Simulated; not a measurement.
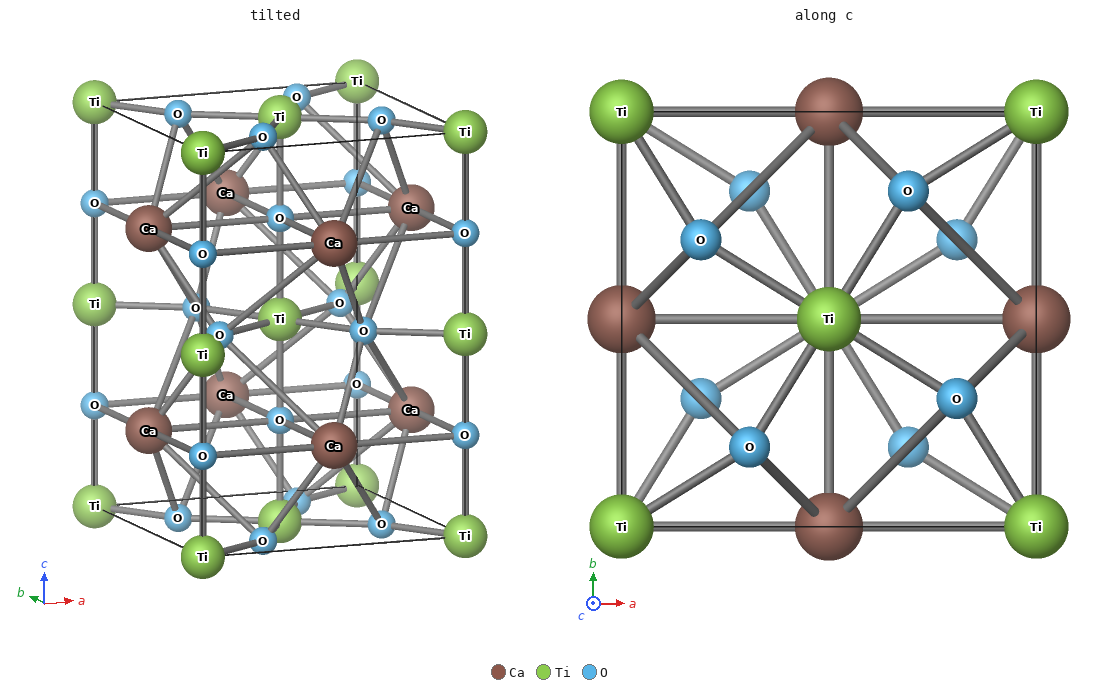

A ball-and-stick rendering, viewed slightly off an axis and along the c axis. The box is the conventional unit cell; atoms on or close to its faces, edges and corners are drawn wherever they repeat.

Counted as bonded: Ca–O up to 3.06 Å, O–Ti up to 2.45 Å (cut-off distances).

> Formula?

CaTiO$_{3}$. The cell holds 4 Ca, 4 Ti, 12 O, counting shared atoms by their share.

> Which Bravais lattice does it have?

Body-centred tetragonal.

> Which of the 230 space groups is it?

I4/mcm (No. 140), with Ca on 4b, Ti on 4c, O on 4a and O on 8h.

Starting structure: a measured structure from the Crystallography Open Database. Earlier steps of the study may have refined or changed the cell and positions. It was run through an electronic-structure code as a DFT input.

The run behind this (10 atoms in its input) took 3.9 min (wall time) on 2 threads of AMD EPYC 7R13 (Zen 3), with a peak memory of 3 GiB. The host was shared, so the time is rough. The program was a development build.
